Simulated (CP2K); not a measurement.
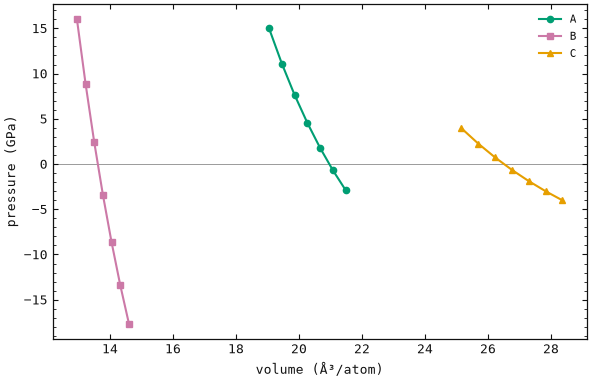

The plot gives the computed pressure against volume, with one curve for each compound, for PtSe₂, Ta₂C and TiTe₂ (all in space group P-3m1 (No. 164)). The labels are replaced by letters.

Computed with CP2K 2026.2: DFT in Gaussian orbitals with a plane-wave density, no spin polarisation; energies at scaled volumes of the given cell, shape and fractions fixed, counted from the fit's minimum, third-order Birch-Murnaghan fit. Level: PBEsol.

- occupations: Fermi–Dirac
- smearing width: 0.05 eV
- potentials: GTH PBE with UZH TZVP basis
- density cutoff: 6123 eV

Which letter stands for which compound?

Answer. A: PtSe2; B: Ta2C; C: TiTe2.

Note: spin-orbit coupling left out, heavy elements (PtSe2); the atomic fractions, and in a volume scan the shape, are frozen while scaling, which makes layered, chain and framework solids too stiff.

Cost: 3 timed runs behind this (PBEsol equation of state; inputs of 3 atoms) needed 2.5 to 16 min of wall time each, on one thread of Arm Neoverse V2. The hosts were shared, so the times are rough.
